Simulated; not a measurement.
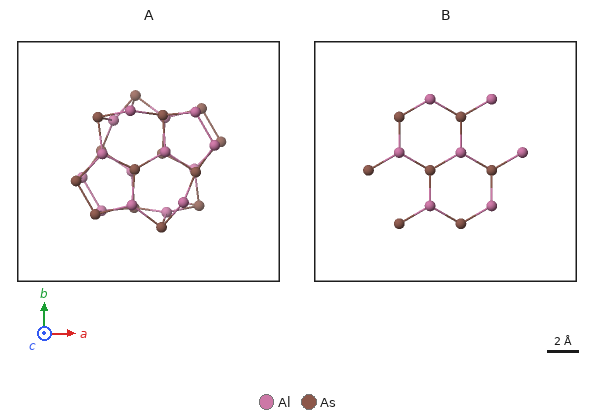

Two geometries of a wire of composition AlAs, drawn at one scale. One is the start of a relaxation, the other its converged end. A ball-and-stick model of the cell of the calculation, with the vacuum cut short (origin shifted), seen along the c axis.

Computed with DFT PBE, scalar-relativistic, plane waves, PAW. (plane-wave cutoff 420 eV; k-point mesh 1 × 1 × 5; occupations gaussian; smearing width 0.05 eV; collinear spin; cell relaxed at fixed a, b, alpha, beta, gamma; force threshold 0.02 eV/Å; at most 45 steps)

### Which geometry has the lower energy?

Structure A is the relaxed one. Case: wire along [0 0 1], 28 atoms a period. The energy falls by 9.165 eV per cell of the calculation in 11 accepted moves (13 points after the start). The largest force component goes from 1.3 to 0.0046 eV/Å. The line search rejected the trial step at point 8 of the run, counted from 0. The SCF was repeated once at an unchanged geometry on a basis and grid sized afresh for the cell, which shifted the energy by 1.8 meV per cell of the calculation at most. The largest moves relative to the centre of the atoms, 0.87 Å, are those of Al atoms. Largest moves by element: Al 0.87 Å, As 0.78 Å. Along the periodic axis the drawn cell goes c 6.641 → 6.525 Å (−1.7 %). Among the contacts that change: Al–Al 4.042 → 2.520 Å, As–As 4.042 → 2.528 Å, Al–As 2.488 → 2.418 Å, Al–As 2.478 → 2.428 Å. New near contacts form, among them: Al–Al (4.04 → 2.52 Å), As–As (4.04 → 2.53 Å). Among the angles between lasting bonds that change: Al–As–Al 109.3° → 82.9°, Al–As–Al 109.3° → 87.6°, Al–As–Al 109.6° → 89.1°. The program noted that the starting moments weren't kept. The run may lie on a higher electronic state than the lowest, so the end point isn't shown to be the ground-state structure.

Run time: the PBE cell relaxation behind this (28 atoms in its input) took 20 min of wall time on 4 threads of Intel Xeon Platinum 8488C (Sapphire Rapids), with a peak memory of 6.7 GiB. The command was `dft run input.yaml --threads 4 --pin off --max-ram 11264MiB --backend cpu --events-out ev --progress --plain --runs-dir out`. The host was shared with other jobs. The program was a development build.
